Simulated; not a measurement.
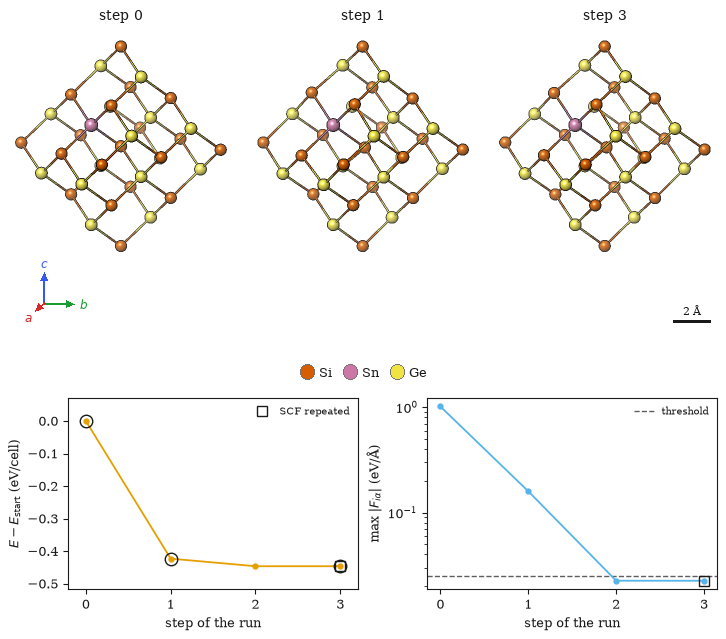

Frames of a relaxation of a defect cell of composition Si16SnGe15, marked on the history of the run. The picture is a ball-and-stick view of the atoms within 5.8 Å of the atom that moves most (axes of the conventional cell (2 times the calculation's cell)), seen slightly off an axis. Lengths and directions refer to the drawn axes.

Case: Sn on a Ge site (c), charge +0, atoms relaxed at the host's cell.

Computed with DFT PBE, scalar-relativistic, plane waves, PAW. Set-up: plane-wave cutoff 420 eV; k-point mesh 2 × 2 × 2; occupations gaussian; smearing width 0.01 eV; mesh shifted by (0.5, 0.5, 0.5); no spin polarisation; atoms relaxed in a fixed cell; force threshold 0.025 eV/Å; at most 45 steps.

Question: What happens along the run?

Answer: Over 2 accepted moves (3 points after the start) the energy falls by 0.446 eV per cell of the calculation. Largest force component: 1 eV/Å at the start, 0.023 eV/Å at the end. 1 step only repeated the SCF at the same geometry. The largest moves, 0.13 Å, are those of Si atoms. Largest moves by element: Si 0.13 Å, Ge 0.03 Å. Sn stays in place. The cell stays as it was. Among the contacts that change: Si–Sn 2.424 → 2.554 Å, Ge–Si 2.424 → 2.409 Å. Among the angles between lasting bonds that change: Si–Ge–Si 109.5° → 106.8°, Sn–Si–Ge 109.5° → 107.0°, Ge–Si–Ge 109.5° → 111.8°. From step 0 to 1: Si atoms move most (0.16 Å), energy −0.423 eV per cell of the calculation. From step 1 to 3: Si atoms move most (0.03 Å), energy −23.3 meV per cell of the calculation.

| step | E − E(0), meV/atom | largest force component, eV/Å | note |
| --- | --- | --- | --- |
| 0 | 0.00 | 1.0159 |  |
| 1 | -13.22 | 0.1592 |  |
| 2 | -13.95 | 0.0225 |  |
| 3 | -13.95 | 0.0225 | same geometry, SCF repeated |

Cost: the PBE relaxation behind this (32 atoms in its input) took 51 s (wall time) on 4 threads (processor not recorded). The command was `dft run input.yaml --threads 4 --pin off --max-ram 6144MiB --backend cpu --events-out ev --progress --plain --runs-dir out`. The program was a development build.
